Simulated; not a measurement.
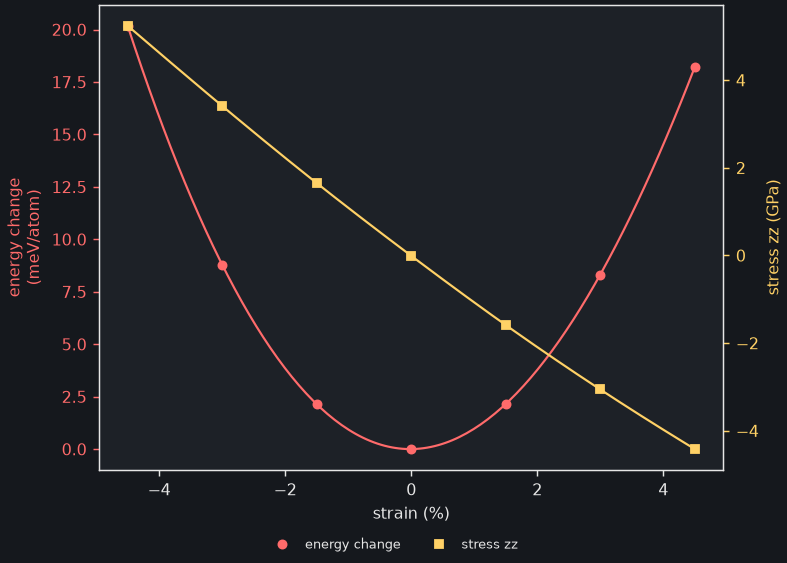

Plotted: energy change and stress zz against strain for InAs, space group P6_3mc (No. 186).

The given structure:
```xyz
4
Lattice="4.2946 0.0000 0.0000 -2.1473 3.7192 0.0000 0.0000 0.0000 7.0577" Properties=species:S:1:pos:R:3 pbc="T T T"
In    2.1473    1.2397    3.5327
In    0.0000    2.4795    0.0039
As    2.1473    1.2397    6.1751
As    0.0000    2.4795    2.6463
```

How it was computed, with an electronic-structure code: energy, stress and cell of a relaxed crystal along a series of strains, atoms and what the cell freedom names relaxed within the symmetry; stress is positive in compression; plane waves with PAW datasets, Γ-centred k mesh; energies extrapolated to zero smearing. Level: PBEsol, no spin polarisation.

```csv
setting,value
wave cutoff,420 eV
k mesh,12×12×8
occupations,Gaussian
smearing width,0.1 eV
strain kind,stretch along c with a and b held
cell freedom,"cell held, only c stretched"
```

Does the undistorted structure sit at the bottom of the curve?

Answer. Yes: the energy rises on both sides of the starting structure, which is therefore a minimum along this path.

Read off the course of the stress zz.

Answer. It falls from 5.24 GPa at strain −4.5 % to −4.42 GPa at 4.5 %, and changes sign near 0.0 %.

Note: a crossing between the sampled k points may be missed; the gap is small or closes, and spin-orbit coupling could change it.

Wall times with 4 atoms in the input: PBEsol single point, 31 s on one thread of Arm Neoverse V1; PBEsol relaxation (6 runs), 62 to 84 s each on one thread of Intel Xeon Platinum 8488C (Sapphire Rapids). Launch command: `dft run input.yaml --threads 1 --pin off --max-ram 2560MiB --backend cpu --events-out ev --progress --plain --runs-dir out`. This isn't a like-for-like benchmark. The hosts were shared, so the times are rough. The program was a development build.
